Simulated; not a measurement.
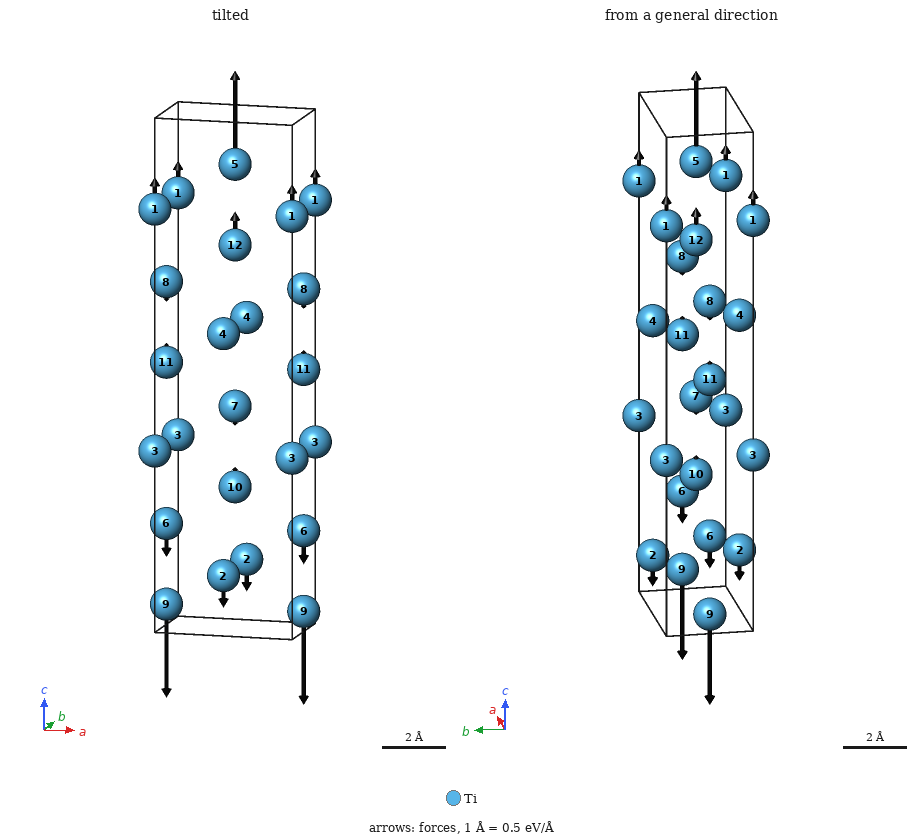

Structure drawing (spheres-only), viewed slightly off an axis and from a general direction. Thin lines show the simulation cell, with boundary atoms drawn in all their periodic places. The arrows are the computed forces on the atoms.

System: Ti. Run with DFT r2SCAN, scalar-relativistic, plane waves, PAW and these settings: plane-wave cutoff 500 eV, Brillouin-zone sampling on a 10×16×3 mesh, Gaussian smearing of 0.15 eV, no spin polarisation.

Do the forces show a relaxed structure?

No. The atoms still feel forces of up to about 1.3 eV/Å, far above a usual threshold of 0.01 to 0.03 eV/Å.

Which atom has the biggest force on it?

Ti5 and Ti9, about 1.3 eV/Å.

The model was built from a structure listed in the Materials Project. The crystal was then opened or pressed together across a cut. It went into a calculation with the program.

Cost: the r2SCAN single point behind this (12 atoms in its input) needed 6.2 min of wall time on 2 threads of Intel Xeon at 2.5 GHz (Skylake/Cascade Lake), with a peak memory of 2.1 GiB. The host was shared, and the program was a development build.
